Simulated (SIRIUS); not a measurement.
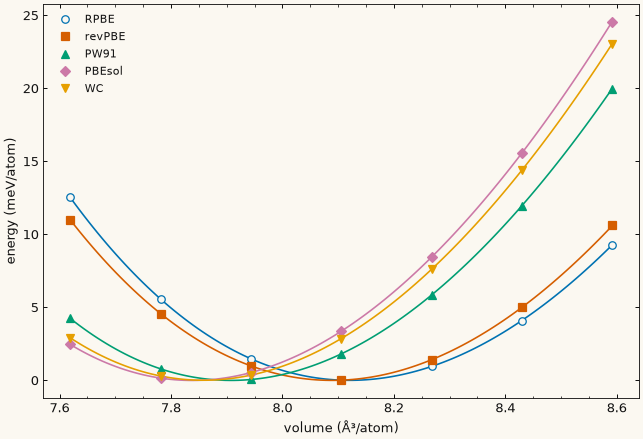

The figure shows the energy against volume, with one curve for each functional, for Be (space group P6_3/mmc).

Method: all-electron LAPW DFT, no spin polarisation; energies at scaled volumes of the given cell, shape and fractions fixed, counted from the fit's minimum, third-order Birch-Murnaghan fit (SIRIUS 7.12.0). All runs: no spin polarisation.

k mesh 13×13×8; occupations Fermi–Dirac; smearing width 0.05 eV; potentials all electron FP LAPW.

Order the curves by fitted equilibrium volume, smallest first.

Answer. PBEsol 7.838, WC 7.858, PW91 7.908, revPBE 8.089, RPBE 8.121 Å³/atom.

Caveats: the atomic fractions, and in a volume scan the shape, are frozen while scaling, which makes layered, chain and framework solids too stiff.

Run times: 5 timed runs behind this (inputs of 2 atoms) took 2 to 2.2 min of wall time each (median 2.2 min), on one thread of Arm Neoverse V1. The hosts were shared with other jobs, which can slow a run.
